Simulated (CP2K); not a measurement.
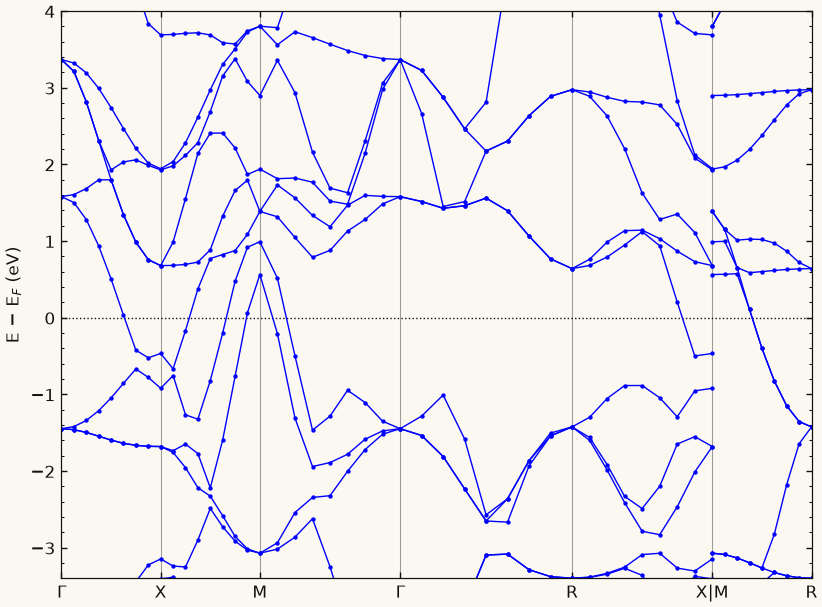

Band structure of CsCl-type TiRu, space group Pm-3m, 2 atoms in the cell (cubic a = 3.067 Å). Level of theory: LDA, POTENTIAL_UZH Ru GTH-PBE-q16, Ti GTH-PBE-q12; TZVP-MOLOPT-PBE-GTH basis, no spin polarisation, no spin-orbit coupling, 9×9×9 k mesh, Fermi-Dirac smearing of 0.05 eV; code CP2K 2026.2. Energies are counted from the Fermi level.

A metal: 3 bands cross the Fermi level along this path. Bands cross the Fermi level on Γ–X, X–M, M–Γ, R–X and M–R, and not on Γ–R. At R the nearest levels lie 1.42 eV below and 0.64 eV above the Fermi level.

The potentials were made for another functional. The basis of atomic orbitals isn't converged, which shifts gaps and empty levels. The cell is at −8 GPa in this functional and basis. Bands are joined in order of energy, so crossings between the computed points show as kinks or gaps.

Run time: the LDA band structure behind this (2 atoms in its input) took 64 s of wall time on one thread of AMD EPYC 9R45 (Zen 5). Command: `OMP_NUM_THREADS=1 cp2k.psmp -i tiru_bands.inp -o tiru_bands.out`. The host was shared with other jobs, which can slow a run.
